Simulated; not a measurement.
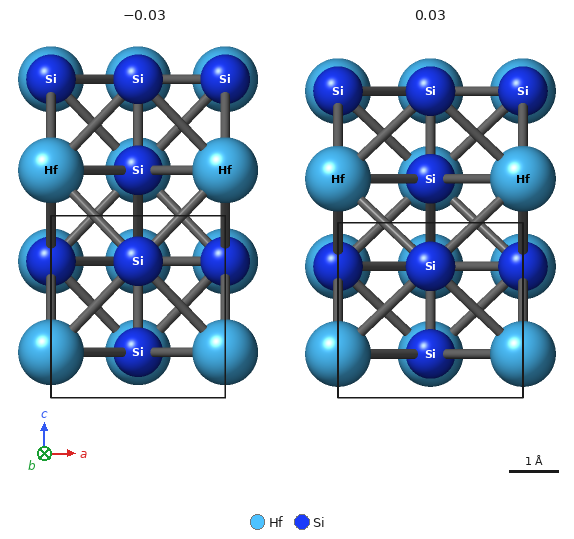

Crystalline HfSi₂ (set up in Cmcm), under biaxial strain in the a–b plane (c and atoms relaxed), with energies (extrapolated to zero smearing) counted from the relaxed crystal, which is the row at zero. The picture shows the first and the last member. A ball-and-stick model of the cell of the calculation, repeated 1 × 1 × 2 with one cell outlined, seen along the b axis.

Computed with an electronic-structure code: DFT PBE, scalar-relativistic, plane waves, PAW. Set-up: plane-wave cutoff 420 eV; k-point mesh 10 × 4 × 10; occupations gaussian; smearing width 0.1 eV; no spin polarisation; force threshold 0.008 eV/Å.

| strain | energy (meV/atom) | a (Å) | b (Å) | c (Å) |
| --- | --- | --- | --- | --- |
| −0.03 | 23.14 | 3.572 | 14.154 | 3.732 |
| −0.02 | 10.10 | 3.609 | 14.300 | 3.705 |
| −0.01 | ? | ? | ? | ? |
| 0.0 | 0.00 | 3.683 | 14.592 | 3.660 |
| 0.01 | 2.44 | 3.719 | 14.738 | 3.637 |
| 0.02 | 9.15 | 3.756 | 14.884 | 3.614 |
| 0.03 | 19.95 | 3.793 | 15.030 | 3.593 |

One row is withheld. What does the calculation give there?

Answer. A parabola through three neighbouring rows (−0.03, −0.02, 0.0) gives, with Lagrange weights, (−0.3333)(23.14) + (1.0000)(10.10) + (0.3333)(0.00) = 2.39 meV/atom. The calculation gives 2.36 meV/atom (a = 3.646 Å, b = 14.446 Å, c = 3.682 Å). The estimate is 0.03 meV/atom too high. From the first member to the last: Hf–Si 2.876 → 3.073 Å, Hf–Hf 3.490 → 3.683 Å, Hf–Si 2.742 → 2.851 Å.

The whole series:

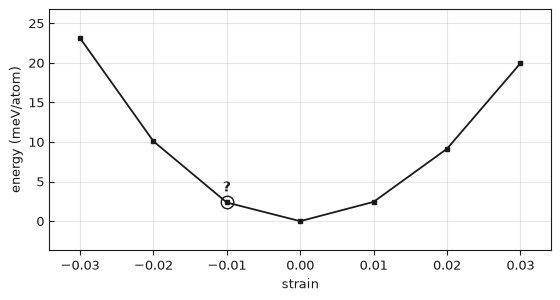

Wall times with 12 atoms in the input, where recorded: PBE single point, 2.1 min on one thread of Intel Xeon Platinum 8259CL (Skylake/Cascade Lake); PBE cell relaxation (6 runs), 3 to 4.5 min each on one thread of AMD EPYC 9R45 (Zen 5). Launch command: `dft run input.yaml --threads 1 --pin off --max-ram 2560MiB --backend cpu --events-out ev --progress --plain --runs-dir out`. Each time covers all that its run computed. The hosts were shared, so the times are rough. The program was a development build.
